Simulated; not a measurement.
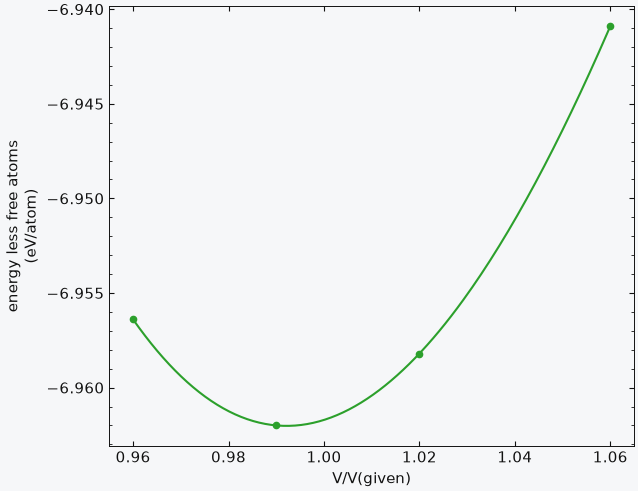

The picture above shows the energy less free atoms against V/V(given) for SrN₂, space group I4/mmm (No. 139).

Starting cell:
```
CELL_PARAMETERS angstrom
-1.90600 1.90600 3.14130
1.90600 -1.90600 3.14130
1.90600 1.90600 -3.14130
ATOMIC_POSITIONS crystal
Sr 0.00000 0.00000 0.00000
N 0.40240 0.40240 0.00000
N 0.59760 0.59760 0.00000
```

Computed with an electronic-structure code: periodic Kohn-Sham DFT of a crystal at fixed atoms, scaled to the stated factor times the given cell; pressure positive in compression, energy less spherical unpolarised free atoms. Level: PBEsol.

- method: all-electron LAPW
- relativity: scalar
- k mesh: 11×11×11
- occupations: Fermi–Dirac
- smearing width: 0.01 eV
- basis error target: 0.5 (meV/atom)
- nucleus: Gaussian

V(given) is 15.22 Å³/atom.

From this curve and the settings, what does the calculation give for the pressure at the same points?

The pressure falls from 3.773 GPa at V/V(given) 0.96 to −6.155 GPa at 1.06, and changes sign near 0.99.

```
V/V(given)  pressure (GPa)
      0.96           3.773
      0.99           0.223
      1.02          -2.803
      1.06          -6.155
```

Caveats: the atomic fractions, and in a volume scan the shape, are frozen while scaling, which makes layered, chain and framework solids too stiff.

Time and hardware: 4 timed runs behind this (inputs of 3 atoms) took 3.6 to 3.9 min of wall time each, on one thread of Arm Neoverse V1. Launch command: `dft run input.yaml --threads 1 --pin off --max-ram 4096MiB --backend cpu --events-out ev --progress --plain --runs-dir out`. The hosts were shared, and the program was a development build.
